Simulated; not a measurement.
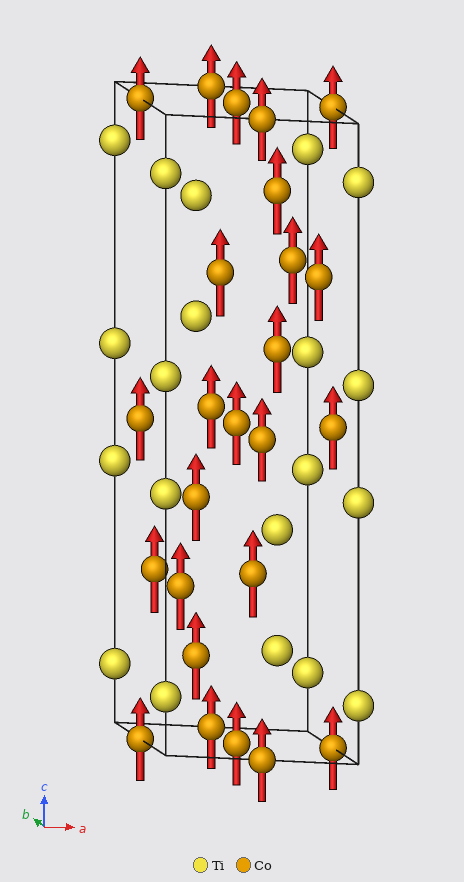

The image is a spheres-only drawing of a crystal, viewed slightly off an axis. The frame is the simulation cell; atoms at its boundary are shown with their periodic copies. Arrows are the site magnetic moments above 0.25 μB; longer means larger, and red and blue are up and down (without spin-orbit coupling the axis itself is arbitrary).

This is the state reached for TiCo2. Method: DFT PBEsol, scalar-relativistic, plane waves, PAW; 420 eV cutoff, a 12×12×4 grid in reciprocal space, Gaussian smearing of 0.1 eV, collinear spins.

Q: What do the arrows say about the order?

A: Parallel main moments (within this cell). Site moments: 16 Co +0.3 to +0.4 μB. The net spin moment of the whole cell is 4.0 μB, including what lies between the atoms and on sites without an arrow.

The initial geometry was a structure listed in the Materials Project. Earlier steps of the study, as a rule a relaxation of our own, may have changed the cell and positions, so they can lie some per cent off the listed ones. A calculation with the program used it as input.

Time and hardware: the run behind this (24 atoms in its input, 3 SCF iterations) took 8.8 min of wall time on 4 threads of Intel Xeon Platinum 8375C (Ice Lake), with a peak memory of 8.2 GiB. The host was shared, and the program was a development build.
